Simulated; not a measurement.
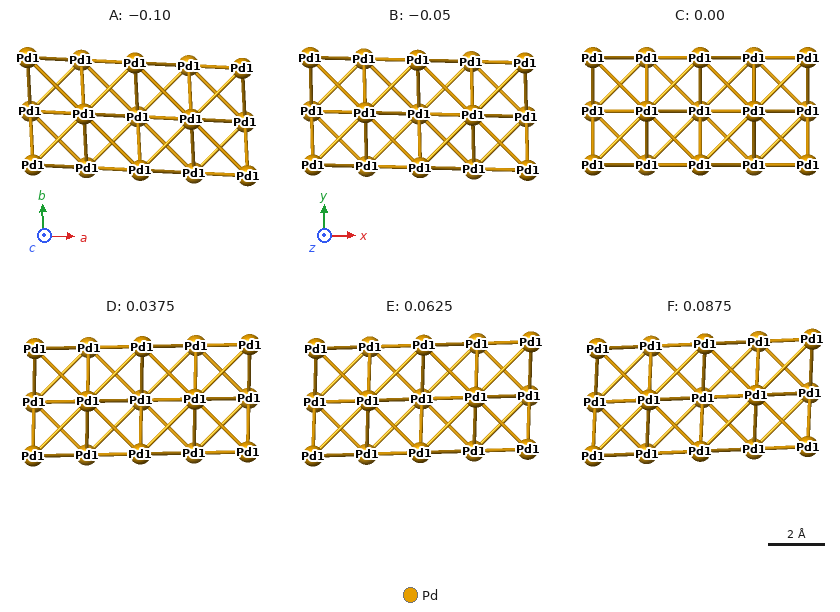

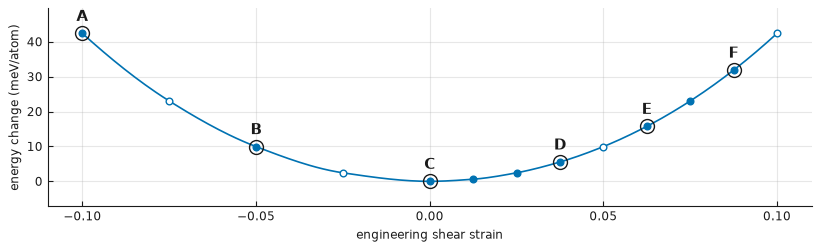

Energy scan for crystalline Pd (Fm-3m), in which the cell is strained in shear in the xy plane, with the atoms kept at their fractional coordinates. x, y and z are the Cartesian axes of the input. The lettered frames are marked on the plot. Hollow markers are points alike by symmetry, not computed again. Style: ball-and-stick. Shown: the conventional cell (4 times the calculation's cell), repeated 2 × 1 × 2 with one cell outlined, along the c axis. Lengths and directions refer to the drawn axes.

These are results of an electronic-structure code, DFT PBE, scalar-relativistic, plane waves, PAW, not measurements. Set-up: plane-wave cutoff 420 eV; k-point mesh 20 × 20 × 20; occupations gaussian; smearing width 0.15 eV; no spin polarisation. Energies (free energies at the smearing named) are counted from the cell as listed in its source, which wasn't relaxed.

What does the scan show?

Of the computed points the lowest is at the strain 0.00, 0.0 meV/atom. At the ends of the scan the energy is 42.4 meV/atom (−0.10) and 42.4 meV/atom (0.10). The unrelaxed reference is under a pressure of 7.7 GPa. The distortion takes the space group from Fm-3m to Immm. At the strain −0.10 the cell of the drawing goes a 3.890 → 3.895 Å, b 3.890 → 3.895 Å, γ 90.0° → 95.7°.

Run times: 9 of the runs behind this (PBE single point) took 2.6 to 18 s of wall time each (median 13 s), on one thread of Arm Neoverse V1. Launch command: `dft run input.yaml --threads 1 --pin off --max-ram 2560MiB --backend cpu --events-out ev --progress --plain --runs-dir out`. The hosts were shared, and the program was a development build.
